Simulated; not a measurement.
**Run report: CuGe48, geometry relaxation (part 3 of 4)**

CuGe48 (defect cell, 49 atoms in the cell); DFT PBE, scalar-relativistic, plane waves, PAW, spin-polarised; cutoff 420 eV, 2×2×2 k-mesh, Gaussian smearing of 0.05 eV, collinear spins. The structure derives from an entry of the Crystallography Open Database.

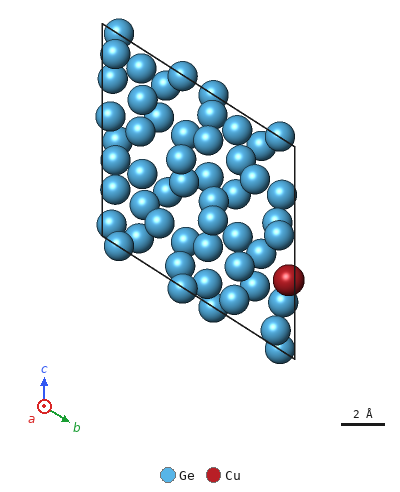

Figure 1. The geometry at step 5 of the log (spheres-only view of the cell of the calculation, along the a axis).

### Trajectory as extended XYZ, continued
```
49
Lattice="-5.9300 5.9300 6.9800 5.9300 -5.9300 6.9800 5.9300 5.9300 -6.9800" Properties=species:S:1:pos:R:3:forces:R:3 step=2 energy=-212775.33557
Ge    0.4603    0.4865    0.0594   -0.0390   0.0217   0.1315
Ge    0.5092    0.5019    6.9600    0.1005   0.1142   0.0282
Ge    0.5026    6.4287   -0.0091    0.1027   0.0634   0.0074
Ge    6.4506    0.5224    0.0077    0.0907   0.0857  -0.0172
Ge   -3.4545    3.4455    5.2784   -0.0660   0.1964   0.0056
Ge    2.4482   -2.4535    5.2314   -0.1026   0.1121   0.0193
Ge    2.4483    3.4974   -1.7159   -0.0057  -0.0404  -0.0477
Ge    2.4539    3.4693    5.2281   -0.1013   0.1033  -0.0073
Ge   -0.4772    5.4180    3.4739   -0.1809  -0.2319  -0.0218
Ge    5.4178   -0.5093    3.4992   -0.0916  -0.1206   0.0124
Ge    5.4281    5.4284   -3.4816   -0.1213  -0.1186   0.0352
Ge    5.3687    5.4160    3.5005   -0.1052  -0.0220   0.0524
Ge   -2.4507    2.4507    8.7321    0.0815  -0.1077  -0.0046
Ge    3.4607   -3.4866    8.7374    0.0818  -0.1073   0.0103
Ge    3.4746    2.4594    1.7692    0.1094  -0.0892   0.0574
Ge    3.4993    2.5318    8.5858    0.2745   0.1706  -0.2898
Ge    1.0113    2.2009    1.7846   -0.0224  -0.0393   0.1108
Ge    0.9750    2.1956    8.7249    0.1301  -0.1406   0.1311
Ge    1.0098    8.1159    1.7451   -0.0765  -0.0836   0.0682
Ge    6.9218    2.2063    1.7838    0.0654  -0.0338   0.0698
Ge    0.7471    3.9603    0.0391    0.0308   0.0882   0.0950
Ge    0.7747    3.9863    6.9971    0.0421  -0.0164   0.0783
Ge    0.7553    9.8889    0.0261    0.0741   0.0175   0.0746
Ge    6.6990    3.9649    0.0351    0.1034   0.0492   0.0783
Ge   -0.9901    3.7379    5.2556   -0.0312   0.1070   0.0134
Ge    4.9194   -2.1992    5.2642    0.0016   0.0656   0.0665
Ge    4.9337    3.7443   -1.7042   -0.1095   0.1170   0.0639
Ge    4.9188    3.7169    5.2678   -0.0193   0.0704   0.0449
Ge   -0.7638    1.9648    3.5209   -0.0672   0.0048   0.0526
Ge   -0.7665    1.9630   10.4989   -0.0852  -0.0492   0.0706
Ge   -0.6815    7.9103    3.5553    0.1317   0.0978   0.0360
Ge    5.1629    1.9555    3.5302   -0.0812  -0.0095   0.0945
Ge    3.9870    0.7705    0.0346   -0.0029   0.0367  -0.1213
Ge    3.9691    0.7563    6.9218    0.0362  -0.0265  -0.1715
Ge    3.9669    6.6925   -0.0290    0.0346   0.0864  -0.0616
Ge    9.8663    0.7779   -0.0485    0.0564   0.1111  -0.0408
Ge    3.7335   -1.0131    1.7372    0.0753  -0.0219  -0.0795
Ge    3.7283   -1.0107    8.6804    0.1575   0.0540  -0.0383
Ge    3.7302    4.9210    1.7016    0.0924  -0.0548  -0.0845
Ge    9.6623   -0.9508    1.7278    0.0375  -0.0189   0.0899
Ge    1.9603   -0.7665    3.4583   -0.0270  -0.0745  -0.0660
Ge    1.8704   -0.9005   10.4450   -0.5971  -1.2130  -0.1281
Ge    1.9886    5.1600    3.4536   -0.0421  -0.0821  -0.0403
Ge    7.8827   -0.7617    3.4633   -0.0184  -0.1537  -0.0362
Ge   -3.7760    6.9105    5.3690   -0.5115   0.1539   1.5030
Ge    2.1962    1.0052    5.1908   -0.0904  -0.0054  -0.0795
Ge    2.1953    6.9198   -1.7701   -0.0756   0.0190  -0.0673
Ge    2.1828    6.9398    5.1887   -0.1338   0.0396  -0.1098
Cu   -2.9518    6.9817    3.3680    0.8952   0.8759  -1.5889
49
Lattice="-5.9300 5.9300 6.9800 5.9300 -5.9300 6.9800 5.9300 5.9300 -6.9800" Properties=species:S:1:pos:R:3:forces:R:3 step=3 energy=-212775.75235
Ge    0.4736    0.5116    0.1011   -0.0009   0.0115  -0.0267
Ge    0.5534    0.5628    6.9642   -0.0166   0.0106   0.0141
Ge    0.5705    6.4454   -0.0160    0.0465   0.0065  -0.0243
Ge    6.4885    0.5717    0.0548    0.0242  -0.0024  -0.0503
Ge   -3.4839    3.5060    5.2860    0.0089   0.0579  -0.0359
Ge    2.4029   -2.4126    5.2440    0.0059   0.0021   0.0054
Ge    2.4153    3.4550   -1.7019   -0.0098  -0.0300  -0.0003
Ge    2.4070    3.5125    5.2369   -0.0283   0.0587  -0.0114
Ge   -0.5067    5.3977    3.4606   -0.0981  -0.0125  -0.0105
Ge    5.3777   -0.5663    3.5135   -0.0025  -0.0034   0.0100
Ge    5.3844    5.4057   -3.4451   -0.0740  -0.0220  -0.0279
Ge    5.3136    5.4081    3.5492   -0.0328   0.0099  -0.0330
Ge   -2.4288    2.4101    8.7386    0.0337  -0.0344  -0.0224
Ge    3.4879   -3.4941    8.7564    0.0521  -0.0257  -0.0507
Ge    3.5145    2.4103    1.7990   -0.0087  -0.0169   0.0013
Ge    3.6471    2.5516    8.4525    0.0509   0.0521   0.1318
Ge    1.0338    2.2029    1.8554   -0.0544   0.0034  -0.0024
Ge    1.0582    2.1960    8.7738    0.0546  -0.1065   0.0130
Ge    1.0171    8.1035    1.7820   -0.0398  -0.0454   0.0412
Ge    6.9357    2.2541    1.8616    0.0390  -0.0784  -0.0180
Ge    0.7576    3.9691    0.0884    0.0283   0.0220   0.0176
Ge    0.7669    4.0163    7.0525    0.0660  -0.0497   0.0288
Ge    0.7564    9.9061    0.0767    0.0282   0.0042   0.0048
Ge    6.6973    4.0165    0.0898    0.0545  -0.0370  -0.0364
Ge   -1.0123    3.7786    5.2932   -0.0226   0.0124   0.0037
Ge    4.8882   -2.2128    5.3261    0.0335   0.0102  -0.0166
Ge    4.8967    3.7411   -1.6456   -0.0238   0.0664  -0.0086
Ge    4.8851    3.7116    5.3300    0.0295   0.0870  -0.0245
Ge   -0.7760    1.9588    3.5822   -0.0280   0.0201  -0.0155
Ge   -0.7470    1.9624   10.5213   -0.0919  -0.0044   0.0173
Ge   -0.7039    7.9057    3.5796   -0.0297   0.0135  -0.0833
Ge    5.1551    1.9103    3.6126   -0.0250   0.0526  -0.0625
Ge    4.0124    0.7754   -0.0048   -0.0477   0.0122  -0.0038
Ge    4.0304    0.7391    6.7689   -0.0454  -0.0309   0.0132
Ge    3.9973    6.6848   -0.0548   -0.0349   0.0789  -0.0215
Ge    9.8728    0.8082   -0.0731    0.0266   0.0529   0.0307
Ge    3.7425   -1.0419    1.6925    0.0119   0.0053  -0.0189
Ge    3.7810   -1.0070    8.5900    0.0329   0.0345   0.0862
Ge    3.7568    4.8827    1.6789    0.0195   0.0263   0.0315
Ge    9.6384   -0.9202    1.7340   -0.0123  -0.0089   0.0385
Ge    1.9244   -0.7917    3.4009    0.0159  -0.0214   0.0155
Ge    1.8006   -1.0240   10.3078   -0.1123  -0.3249   0.0969
Ge    1.9694    5.1656    3.4163    0.0276  -0.0505  -0.0001
Ge    7.8494   -0.8092    3.4787    0.0457  -0.0700  -0.0081
Ge   -3.7795    6.8701    5.3307   -0.1133   0.0558   0.4531
Ge    2.1620    1.0359    5.1081   -0.0461  -0.0323   0.0638
Ge    2.2175    6.9582   -1.8183   -0.0146  -0.0690   0.0617
Ge    2.1479    6.9711    5.1610   -0.0426  -0.0151   0.0200
Cu   -2.9903    6.9579    3.1833    0.3198   0.3244  -0.5867
49
Lattice="-5.9300 5.9300 6.9800 5.9300 -5.9300 6.9800 5.9300 5.9300 -6.9800" Properties=species:S:1:pos:R:3:forces:R:3 step=4 energy=-212775.79291
Ge    0.4620    0.4995    0.1324   -0.0435  -0.0025   0.0240
Ge    0.5381    0.5303    6.9921   -0.0090  -0.0224   0.0078
Ge    0.5573    6.4441   -0.0210    0.0012  -0.0337  -0.0096
Ge    6.4798    0.5245    0.0284    0.0340  -0.0049   0.0342
Ge   -3.4564    3.4965    5.2978    0.0158  -0.0367   0.0561
Ge    2.4133   -2.4268    5.2312   -0.0149   0.0272   0.0209
Ge    2.4096    3.3957   -1.7283    0.0599   0.0722   0.0380
Ge    2.4302    3.4996    5.2268   -0.0156  -0.0036   0.0256
Ge   -0.5245    5.4120    3.4827    0.0488  -0.0453   0.0118
Ge    5.3705   -0.5412    3.5197   -0.0222  -0.0117  -0.0035
Ge    5.3667    5.4112   -3.4640   -0.0009   0.0142   0.0228
Ge    5.3333    5.4160    3.5109   -0.0588  -0.0166   0.0150
Ge   -2.4352    2.4160    8.7245   -0.0029   0.0122   0.0244
Ge    3.4992   -3.4696    8.7412   -0.0159  -0.0020   0.0046
Ge    3.4949    2.4094    1.7837    0.0263   0.0285   0.0140
Ge    3.7623    2.6136    8.3997   -0.0100  -0.0265  -0.0320
Ge    1.0104    2.2140    1.8631    0.0119   0.0311  -0.0027
Ge    1.0642    2.1287    8.8244   -0.0559   0.1203  -0.1436
Ge    1.0071    8.0865    1.7872    0.0071  -0.0161   0.0072
Ge    6.9493    2.1849    1.8385   -0.0084   0.0180  -0.0084
Ge    0.7874    3.9725    0.0809   -0.0264  -0.0372   0.0038
Ge    0.8337    3.9668    7.0861   -0.0320   0.0064   0.0151
Ge    0.7755    9.8972    0.0797   -0.0481  -0.0060   0.0081
Ge    6.7156    3.9762    0.0845   -0.0267   0.0436  -0.0120
Ge   -0.9866    3.7879    5.3242    0.0191  -0.0691   0.0424
Ge    4.9006   -2.1969    5.3303   -0.0464  -0.0344  -0.0080
Ge    4.8869    3.7723   -1.6417   -0.0292  -0.0320   0.0155
Ge    4.9073    3.7564    5.3119   -0.0253  -0.0359   0.0084
Ge   -0.7998    1.9679    3.5916    0.0080   0.0152   0.0092
Ge   -0.7982    1.9599   10.5324    0.0164   0.0473  -0.0242
Ge   -0.6992    7.9148    3.5954    0.0728   0.0800  -0.0118
Ge    5.1477    1.9453    3.5906    0.0512  -0.0329  -0.0495
Ge    4.0040    0.7737   -0.0153    0.0517  -0.0473   0.0501
Ge    4.0087    0.7024    6.7713    0.0080   0.0219   0.0515
Ge    3.9860    6.6978   -0.0653    0.0195  -0.0238  -0.0084
Ge    9.8784    0.8398   -0.0838   -0.0101   0.0022  -0.0381
Ge    3.7454   -1.0349    1.6944   -0.0195  -0.0166  -0.0157
Ge    3.7502   -0.9822    8.6455    0.0493  -0.0368  -0.0712
Ge    3.7517    4.8859    1.6673   -0.0195  -0.0031  -0.0231
Ge    9.6050   -0.8769    1.7279   -0.0195   0.0002   0.0028
Ge    1.9174   -0.7949    3.4024    0.0034  -0.0060   0.0231
Ge    1.8342   -0.9741   10.3829   -0.0162   0.0382  -0.0355
Ge    1.9564    5.1386    3.4072    0.0103  -0.0008  -0.0016
Ge    7.8386   -0.8368    3.4861   -0.0150  -0.0276  -0.0366
Ge   -3.8063    6.8182    5.3537    0.1253   0.0778  -0.2009
Ge    2.1260    1.0214    5.1326   -0.0027   0.0103  -0.0170
Ge    2.2006    6.9412   -1.8204    0.0366   0.0148   0.0298
Ge    2.1394    6.9534    5.1501    0.0291  -0.0018  -0.0060
Cu   -2.9800    7.1129    3.0997   -0.1112  -0.0481   0.1929
49
Lattice="-5.9300 5.9300 6.9800 5.9300 -5.9300 6.9800 5.9300 5.9300 -6.9800" Properties=species:S:1:pos:R:3:forces:R:3 step=5 energy=-212775.81519
Ge    0.4731    0.4950    0.1337   -0.0097  -0.0186   0.0115
Ge    0.5392    0.5430    6.9759   -0.0184   0.0205  -0.0105
Ge    0.5542    6.4147   -0.0445   -0.0227   0.0108   0.0107
Ge    6.5219    0.5595    0.0347   -0.0245  -0.0288  -0.0215
Ge   -3.4698    3.5117    5.3083   -0.0141  -0.0066  -0.0132
Ge    2.3933   -2.4133    5.2485    0.0398  -0.0132  -0.0180
Ge    2.4256    3.4206   -1.7261    0.0215  -0.0255  -0.0032
Ge    2.4250    3.4996    5.2328    0.0276  -0.0162  -0.0098
Ge   -0.5001    5.3938    3.5007   -0.0269   0.0129   0.0298
Ge    5.3520   -0.5677    3.5159    0.0269  -0.0274   0.0112
Ge    5.3552    5.4033   -3.4589    0.0221   0.0233   0.0061
Ge    5.3287    5.4044    3.5116    0.0455   0.0126  -0.0220
Ge   -2.4564    2.3974    8.7216   -0.0301  -0.0097   0.0161
Ge    3.5211   -3.4798    8.7300    0.0215   0.0693  -0.0195
Ge    3.5206    2.4028    1.7887   -0.0071   0.0017  -0.0249
Ge    3.7523    2.6084    8.3986   -0.0172  -0.0072   0.0095
Ge    1.0346    2.2124    1.8635   -0.0103  -0.0256   0.0030
Ge    1.0157    2.1954    8.7653    0.0922  -0.0996   0.0594
Ge    0.9899    8.0551    1.7697    0.0301   0.0144  -0.0210
Ge    6.9754    2.2157    1.8440    0.0056  -0.0320   0.0110
Ge    0.7650    3.9435    0.0664    0.0198   0.0121   0.0072
Ge    0.8144    4.0126    7.0624    0.0503  -0.0188   0.0065
Ge    0.7408    9.8861    0.0833    0.0204  -0.0111   0.0045
Ge    6.6982    3.9996    0.0985    0.0061  -0.0019   0.0022
Ge   -0.9943    3.7539    5.3272   -0.0156   0.0466  -0.0011
Ge    4.8799   -2.2307    5.3223    0.0103   0.0385  -0.0062
Ge    4.8976    3.7517   -1.6428   -0.0072   0.0100   0.0043
Ge    4.9005    3.7243    5.2971    0.0228   0.0286   0.0262
Ge   -0.7824    1.9612    3.5825   -0.0224  -0.0287  -0.0097
Ge   -0.7981    1.9537   10.5083   -0.0302  -0.0020  -0.0090
Ge   -0.6972    7.8955    3.5917   -0.0631  -0.0014  -0.0181
Ge    5.1838    1.9203    3.5801   -0.0419   0.0210   0.0093
Ge    4.0454    0.7480    0.0105   -0.0310   0.0454  -0.0102
Ge    4.0007    0.6841    6.8099    0.0167   0.0056  -0.0413
Ge    3.9870    6.6886   -0.0730   -0.0070   0.0080  -0.0238
Ge    9.8924    0.8315   -0.1010    0.0008   0.0124   0.0385
Ge    3.7182   -1.0589    1.6970    0.0364   0.0020  -0.0043
Ge    3.7590   -0.9897    8.6866   -0.0039  -0.0289  -0.0898
Ge    3.7571    4.8764    1.6554    0.0107  -0.0022  -0.0048
Ge    9.5997   -0.8778    1.7217    0.0105  -0.0220  -0.0165
Ge    1.9058   -0.7949    3.4106   -0.0101  -0.0067   0.0023
Ge    1.8511   -0.9270   10.3888    0.0032   0.0552   0.0174
Ge    1.9731    5.1310    3.4037   -0.0221  -0.0050   0.0034
Ge    7.8265   -0.8297    3.4756    0.0283  -0.0131   0.0027
Ge   -3.7602    6.8196    5.3849   -0.0044  -0.0077   0.0173
Ge    2.1490    1.0219    5.1320   -0.0104  -0.0225   0.0312
Ge    2.2091    6.9503   -1.8270   -0.0307  -0.0155  -0.0012
Ge    2.1627    6.9633    5.1319   -0.0261  -0.0064   0.0177
Cu   -3.0775    7.2706    3.1748   -0.0620   0.0537   0.0409
49
Lattice="-5.9300 5.9300 6.9800 5.9300 -5.9300 6.9800 5.9300 5.9300 -6.9800" Properties=species:S:1:pos:R:3:forces:R:3 step=6 energy=-212775.85158
Ge    0.4536    0.4735    0.1654    0.0016   0.0045  -0.0028
Ge    0.5215    0.5245    6.9628    0.0154   0.0027   0.0172
Ge    0.5432    6.4004   -0.0452    0.0186   0.0061   0.0043
Ge    6.5201    0.5321    0.0357    0.0062   0.0070  -0.0101
Ge   -3.4711    3.5151    5.2835   -0.0084   0.0137  -0.0039
Ge    2.4126   -2.4291    5.2456   -0.0127   0.0038   0.0030
Ge    2.4538    3.4115   -1.7294   -0.0103   0.0191   0.0104
Ge    2.4449    3.4805    5.2130   -0.0130   0.0072  -0.0025
Ge   -0.5180    5.4052    3.5032    0.0090  -0.0160  -0.0010
Ge    5.3792   -0.5685    3.5147   -0.0003  -0.0120  -0.0105
Ge    5.3718    5.4112   -3.4575   -0.0042  -0.0259  -0.0124
Ge    5.3509    5.4045    3.4880    0.0341   0.0062   0.0054
Ge   -2.4744    2.3946    8.7179    0.0174   0.0020  -0.0143
Ge    3.5235   -3.4571    8.7167   -0.0041  -0.0166   0.0091
Ge    3.5153    2.4148    1.7890    0.0006  -0.0144  -0.0020
Ge    3.7210    2.5971    8.4037    0.0170  -0.0116  -0.0024
Ge    1.0287    2.2054    1.8730    0.0100  -0.0063   0.0264
Ge    0.9926    2.1736    8.7484    0.0220  -0.0477   0.0465
Ge    0.9791    8.0442    1.7640    0.0085   0.0213  -0.0093
Ge    6.9805    2.1874    1.8416    0.0131   0.0175   0.0103
Ge    0.7827    3.9286    0.0610   -0.0148   0.0060  -0.0031
Ge    0.8448    3.9899    7.0500   -0.0118   0.0387  -0.0091
Ge    0.7531    9.8710    0.0764    0.0030   0.0183   0.0008
Ge    6.7188    3.9849    0.1011   -0.0024   0.0010   0.0144
Ge   -0.9932    3.7618    5.3319   -0.0165   0.0060  -0.0017
Ge    4.8965   -2.2264    5.3159    0.0027  -0.0029   0.0000
Ge    4.9186    3.7579   -1.6403    0.0083  -0.0194   0.0040
Ge    4.9166    3.7404    5.2876   -0.0103  -0.0039  -0.0002
Ge   -0.8021    1.9654    3.5820    0.0195   0.0157  -0.0117
Ge   -0.8179    1.9526   10.4999    0.0112  -0.0304   0.0151
Ge   -0.7165    7.9038    3.5821   -0.0415  -0.0369  -0.0026
Ge    5.1795    1.9256    3.5753    0.0058  -0.0088   0.0135
Ge    4.0495    0.7537    0.0292    0.0060   0.0054  -0.0250
Ge    3.9973    0.6954    6.8062    0.0069  -0.0350  -0.0362
Ge    3.9723    6.6938   -0.0864    0.0059  -0.0018   0.0093
Ge    9.8822    0.8358   -0.0943    0.0106  -0.0187   0.0108
Ge    3.7429   -1.0651    1.7019   -0.0139  -0.0067  -0.0044
Ge    3.7537   -0.9805    8.6720   -0.0140  -0.0285  -0.0194
Ge    3.7515    4.8865    1.6512   -0.0045  -0.0101   0.0007
Ge    9.6225   -0.8885    1.7158   -0.0081  -0.0082  -0.0114
Ge    1.9207   -0.8109    3.4096   -0.0151   0.0171  -0.0085
Ge    1.8858   -0.8559   10.3958   -0.0134  -0.0011  -0.0171
Ge    1.9566    5.1204    3.3986   -0.0073   0.0134  -0.0046
Ge    7.8535   -0.8381    3.4736   -0.0155   0.0203  -0.0047
Ge   -3.7700    6.7981    5.4358   -0.0009  -0.0661   0.0030
Ge    2.1427    1.0034    5.1341    0.0231   0.0116  -0.0192
Ge    2.1873    6.9499   -1.8320    0.0022   0.0121  -0.0142
Ge    2.1539    6.9474    5.1343    0.0048   0.0104   0.0028
Cu   -3.1535    7.4289    3.2706   -0.0404   0.1418   0.0572
49
Lattice="-5.9300 5.9300 6.9800 5.9300 -5.9300 6.9800 5.9300 5.9300 -6.9800" Properties=species:S:1:pos:R:3:forces:R:3 step=7 energy=-212775.88026
Ge    0.4484    0.4665    0.1844    0.0013   0.0156   0.0052
Ge    0.5219    0.5183    6.9549    0.0131   0.0007   0.0036
Ge    0.5463    6.3929   -0.0504    0.0201   0.0150   0.0040
Ge    6.5316    0.5336    0.0356   -0.0040   0.0037  -0.0132
Ge   -3.4775    3.5312    5.2697   -0.0101   0.0042  -0.0251
Ge    2.4112   -2.4267    5.2466   -0.0039  -0.0159  -0.0002
Ge    2.4629    3.4177   -1.7208   -0.0182   0.0702   0.0600
Ge    2.4476    3.4786    5.2066   -0.0126   0.0031  -0.0010
Ge   -0.5206    5.3946    3.5006    0.0037  -0.0095  -0.0050
Ge    5.3808   -0.5776    3.5106    0.0095  -0.0041  -0.0067
Ge    5.3682    5.4030   -3.4605    0.0003  -0.0179  -0.0056
Ge    5.3682    5.3986    3.4771    0.0329   0.0037   0.0039
Ge   -2.4804    2.3897    8.7148    0.0139   0.0018  -0.0245
Ge    3.5315   -3.4635    8.7105   -0.0250  -0.0236   0.0296
Ge    3.5232    2.4123    1.7897   -0.0059  -0.0069   0.0047
Ge    3.7188    2.5795    8.3966   -0.0461  -0.0436   0.0991
Ge    1.0363    2.2032    1.8828    0.0083  -0.0093   0.0226
Ge    0.9678    2.1750    8.7318    0.0717  -0.0267   0.0426
Ge    0.9738    8.0393    1.7584    0.0043   0.0205   0.0065
Ge    6.9901    2.1819    1.8460    0.0166   0.0229   0.0125
Ge    0.7776    3.9192    0.0614   -0.0051  -0.0060  -0.0160
Ge    0.8507    3.9953    7.0433   -0.0303   0.0168  -0.0195
Ge    0.7508    9.8676    0.0729    0.0100   0.0028  -0.0026
Ge    6.7209    3.9816    0.1081    0.0099  -0.0014   0.0021
Ge   -0.9966    3.7567    5.3344   -0.0082   0.0163  -0.0087
Ge    4.8960   -2.2330    5.3121    0.0052  -0.0027  -0.0064
Ge    4.9287    3.7457   -1.6405    0.0155  -0.0189  -0.0091
Ge    4.9190    3.7420    5.2805    0.0014  -0.0033  -0.0030
Ge   -0.8023    1.9613    3.5811    0.0205   0.0011   0.0110
Ge   -0.8274    1.9439   10.4968    0.0075  -0.0315   0.0310
Ge   -0.7282    7.8885    3.5753   -0.0853  -0.0258  -0.0128
Ge    5.1870    1.9206    3.5751   -0.0024  -0.0185   0.0263
Ge    4.0636    0.7501    0.0368    0.0128   0.0116  -0.0227
Ge    3.9995    0.6782    6.8046   -0.0025  -0.0432  -0.0345
Ge    3.9718    6.6923   -0.0919    0.0014   0.0029   0.0084
Ge    9.8822    0.8264   -0.0948    0.0030  -0.0135   0.0092
Ge    3.7412   -1.0715    1.7002   -0.0111  -0.0100   0.0106
Ge    3.7525   -0.9942    8.6686    0.0054  -0.0002  -0.0290
Ge    3.7545    4.8840    1.6484   -0.0017   0.0054   0.0063
Ge    9.6215   -0.9041    1.7091    0.0042  -0.0063  -0.0145
Ge    1.9184   -0.8122    3.4070   -0.0120   0.0109  -0.0106
Ge    1.9145   -0.7967   10.3942   -0.0290  -0.0022   0.0166
Ge    1.9536    5.1178    3.3932    0.0045   0.0219   0.0035
Ge    7.8574   -0.8361    3.4739   -0.0105   0.0159   0.0078
Ge   -3.7659    6.7781    5.4690    0.0111  -0.0554  -0.1183
Ge    2.1497    0.9999    5.1314    0.0159   0.0162  -0.0144
Ge    2.1859    6.9594   -1.8369    0.0007   0.0156  -0.0197
Ge    2.1580    6.9474    5.1302    0.0054   0.0185  -0.0162
Cu   -3.2257    7.5947    3.3446   -0.0063   0.0789   0.0123
```

Time and hardware: the run behind this (49 atoms in its input) took 4.8 min of wall time on 8 threads of AMD EPYC 9R45 (Zen 5), with a peak memory of 12 GiB. The command was `dft run input.yaml --threads 8 --pin off --max-ram 16384MiB --backend cpu --events-out ev --progress --plain --runs-dir out`. The host was shared, and the program was a development build.
